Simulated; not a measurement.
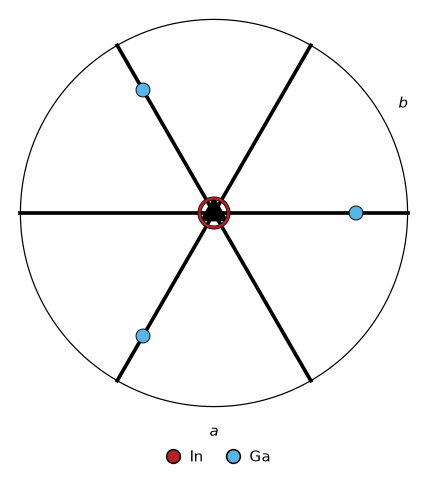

For InGaAs₂, coordinates from a relaxation in a fixed cell with DFT PBE, scalar-relativistic, plane waves, PAW: directions from one arsenic atom at (1/3, 2/3, 0.171) to its bonded neighbours, in stereographic projection down c (filled: above the plane of the page or in it, open: below). All values are computed from the atomic coordinates in the standard setting (tolerance 0.002 Å).

Neighbours are counted up to 3.18 Å for In, 2.94 Å for Ga. The symmetry elements of the site are drawn in: heavy lines are mirror planes (a heavy rim: a mirror in the plane of the page); lens, triangle, square and hexagon are 2-, 3-, 4- and 6-fold axes, a lens in an open square is −4, a triangle in an open hexagon −6; thin dashed diameters join the ends of axes that lie in the page; a small open circle marks inversion.

```
In Ga As
1.0
     4.22883    0.00000    0.00000
    -2.11442    3.66227    0.00000
     0.00000    0.00000   20.70153
In Ga As
3 3 6
Direct
  0.33333 0.66667 0.04204
  0.00000 0.00000 0.37537
  0.66667 0.33333 0.70871
  0.66667 0.33333 0.20838
  0.33333 0.66667 0.54172
  0.00000 0.00000 0.87505
  0.66667 0.33333 0.32833
  0.33333 0.66667 0.17125
  0.33333 0.66667 0.66166
  0.00000 0.00000 0.50458
  0.00000 0.00000 0.99499
  0.66667 0.33333 0.83792
```

> How many neighbours are there, and at what angles?

4: 3 Ga at 2.56 Å, 1 In at 2.67 Å. Angles between bonds: 107° (3×), 111° (3×).

> What is the site's symmetry in the crystal?

Point group 3m (C3v), order 6: one threefold axis, three mirror planes. In R3m (No. 160, hexagonal axes) this is Wyckoff position 3a.

Time and hardware: the PBE relaxation behind this (4 atoms in its input) took 4.1 min on one thread of Arm Neoverse V1. Command: `dft run input.yaml --threads 1 --pin off --max-ram 2560MiB --backend cpu --events-out ev --progress --plain --runs-dir out`. The host was shared, so the time is rough. The program was a development build.
